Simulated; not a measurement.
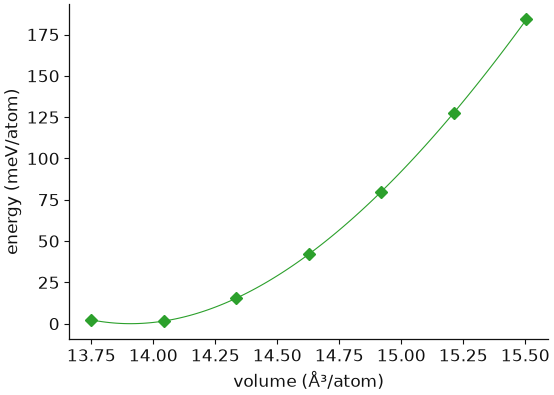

The plot gives the computed energy against volume for Ir, space group P6_3/mmc (No. 194).

Structure:
```yaml
crystal:
  lattice:
    - [2.75138, 0.00000, 0.00000]
    - [-1.37569, 2.38276, 0.00000]
    - [0.00000, 0.00000, 4.46229]
  atoms:
    - { symbol: Ir, position: [0.33333, 0.66667, 0.25000] }
    - { symbol: Ir, position: [0.66667, 0.33333, 0.75000] }
```

How it was computed, with an electronic-structure code: plane-wave DFT, no spin polarisation; energies at scaled volumes of the given cell, shape and fractions fixed, counted from the fit's minimum, third-order Birch-Murnaghan fit. Level: LDA.

- k mesh: 11×11×6
- occupations: Fermi–Dirac
- smearing width: 0.05 eV
- potentials: built-in PAW
- wave cutoff: 420 eV
- density cutoff: 1680 eV

This calculation gives: equilibrium volume 13.91 Å³/atom and bulk modulus 402 GPa.

Now the level changes from LDA to PBEsol. How do these quantities change?

The equilibrium volume rises from 13.91 to 14.12 Å³/atom (+1.5 %) and the bulk modulus falls from 402 to 383 GPa (−4.7 %).

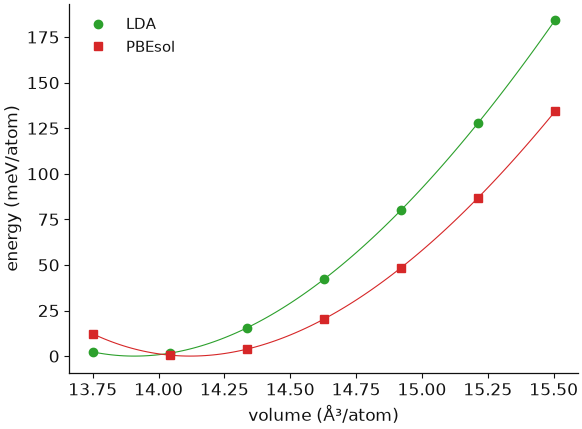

The two results together.

For both, limits of the calculation: shape and atomic fractions are frozen while scaling, which makes layered, chain and framework solids too stiff.

V0 and the bulk modulus come from third-order Birch–Murnaghan fits.

Wall time of the runs with 2 atoms in the input: LDA single point (7 runs), 1.6 to 2.3 s each; PBEsol single point (7 runs), 1.8 to 3.6 s each; LDA equation of state, 13 s; PBEsol equation of state, 19 s. They ran on one thread of Intel Xeon at 2.3 GHz. This isn't a like-for-like benchmark. The hosts were shared, and the program was a development build.
